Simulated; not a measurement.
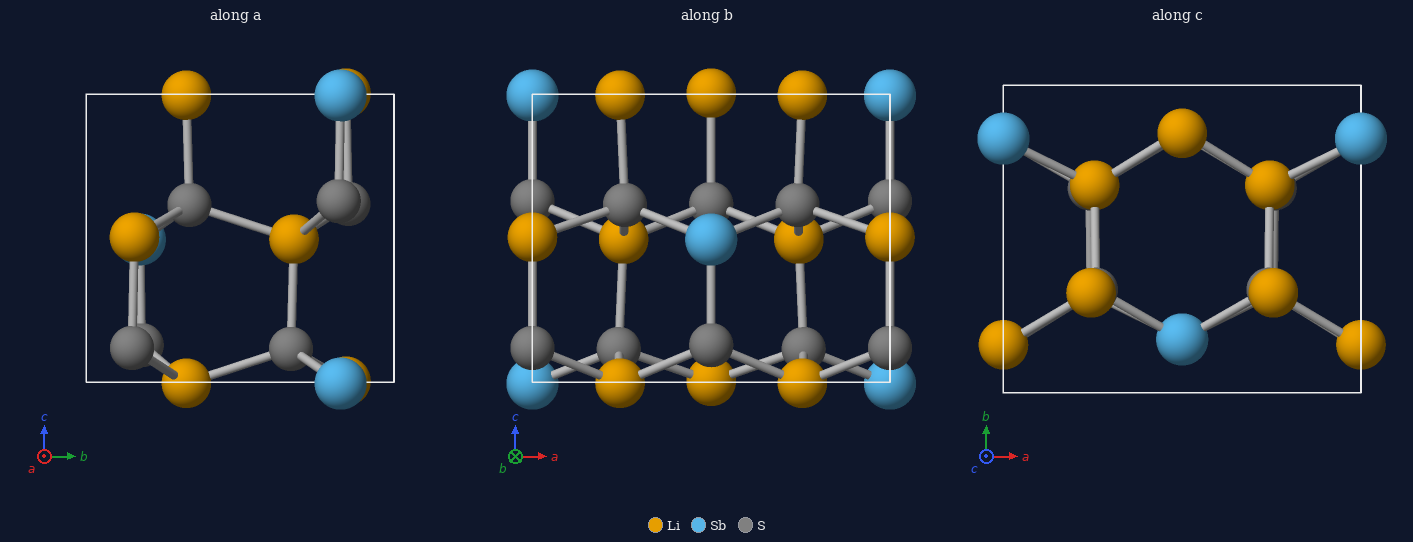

Shown here is a ball-and-stick view of the crystal, taken along the a axis, along the b axis and along the c axis. Thin lines show the conventional unit cell, with boundary atoms drawn in all their periodic places.

Edges and angles: a = 7.960 Å, b = 6.849 Å, c = 6.414 Å, α = 90.00°, β = 90.00°, γ = 90.00°.

Contacts drawn as bonds: Li–S up to 3.03 Å, S–Sb up to 2.96 Å (cut-off distances).

What is the formula unit?

Li₃SbS₄. The cell holds 6 Li, 2 Sb, 8 S, counting shared atoms by their share.

Give the coordination environment of S.

Three Li and one Sb in a distorted tetrahedral arrangement (about 2.4 to 2.5 Å to Li, 2.3 Å to Sb).

What kind of network do the bonds form?

With all bonds counted the structure is a three-dimensional framework. Leaving out the bonds to Li, what remains is separate SbS4 groups.

Its origin is a structure listed in the Materials Project. Earlier steps of the study may have refined or changed the cell and positions. A calculation with the program used it as input.

The run behind this (16 atoms in its input) took 90 s of wall time on one thread of Arm Neoverse V1. Launch command: `dft run input.yaml --threads 1 --pin off --max-ram 2560MiB --backend cpu --events-out ev --progress --plain --runs-dir out`. The host was shared, and the program was a development build.
